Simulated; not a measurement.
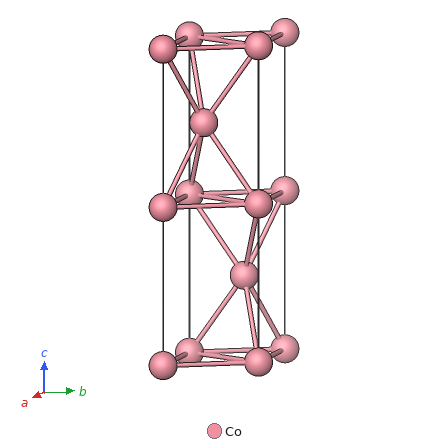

System: Co, space group P6_3/mmc (No. 194). The picture shows the cell.

Structure:
```
CELL_PARAMETERS angstrom
2.45521 0.00000 0.00000
-1.22761 2.12628 0.00000
0.00000 0.00000 7.96484
ATOMIC_POSITIONS crystal
Co 0.00000 0.00000 0.00000
Co 0.33333 0.66667 0.25000
Co 0.00000 0.00000 0.50000
Co 0.66667 0.33333 0.75000
```

Computed with an electronic-structure code: deformation of a crystal at fixed volume, lengths along the axis scaled against those across it, fractional coordinates fixed, by plane-wave density functional theory with PAW datasets, free energies less that of the undisturbed cell, pressure positive in compression; scalar-relativistic. Level: PBEsol, collinear spin.

```tsv
setting	value
wave cutoff	420 eV
k mesh	24×24×8
occupations	Gaussian
smearing width	0.15 eV
k shift	(0, 0, 0) (mesh steps)
start	relaxed
path	axial
axis direction	(0, 0, 1) (Cartesian unit vector)
```

Predict the energy change, pressure and total moment against relative axial ratio. The relative axial ratio takes the values 0.85, 0.92, 1.00, 1.10, 1.20.

The energy change is 176 meV/atom at relative axial ratio 0.85 and 241 meV/atom at 1.20; the lowest computed point is at relative axial ratio 1.00 (0 meV/atom). The pressure goes from 6.7 GPa at relative axial ratio 0.85 to 10.3 GPa at 1.20, not monotonically, with a low of 0.2 GPa at 1.00. The total moment goes from 6.401 μB/cell at relative axial ratio 0.85 to 6.476 μB/cell at 1.20, not monotonically, with a low of 6.362 μB/cell at 0.92.

| axial ratio relative to the start | energy change (meV/atom) | pressure (GPa) | total moment (μB/cell) |
| --- | --- | --- | --- |
| 0.85 | 176 | 6.7 | 6.401 |
| 0.92 | 49 | 1.9 | 6.362 |
| 1.00 | 0 | 0.2 | 6.407 |
| 1.10 | 68 | 2.9 | 6.427 |
| 1.20 | 241 | 10.3 | 6.476 |

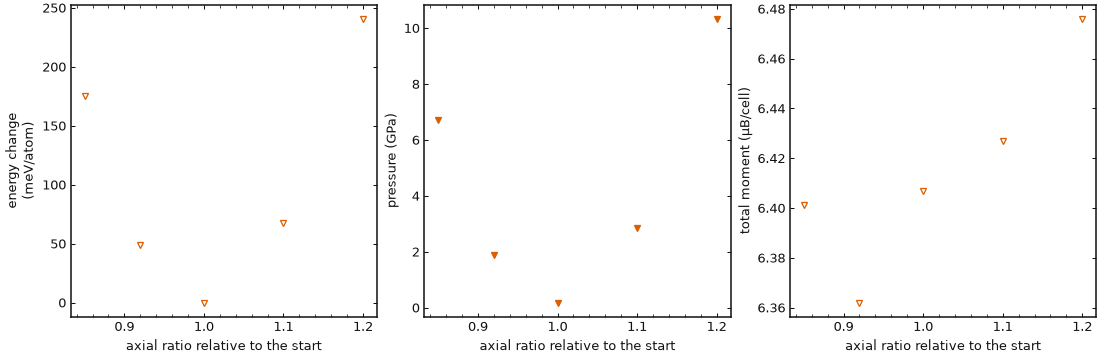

Caveats: state may not be the lowest; the atomic fractions, and in a volume scan the shape, are frozen while scaling, which makes layered, chain and framework solids too stiff.

Cost: 5 of the runs behind this (PBEsol single point; inputs of 4 atoms) took 75 to 92 s of wall time each (median 81 s), on one thread of AMD EPYC 7R43 (Zen 3). Launch command: `dft run input.yaml --threads 1 --pin off --max-ram 2560MiB --backend cpu --events-out ev --progress --plain --runs-dir out`. The hosts were shared, and the program was a development build.
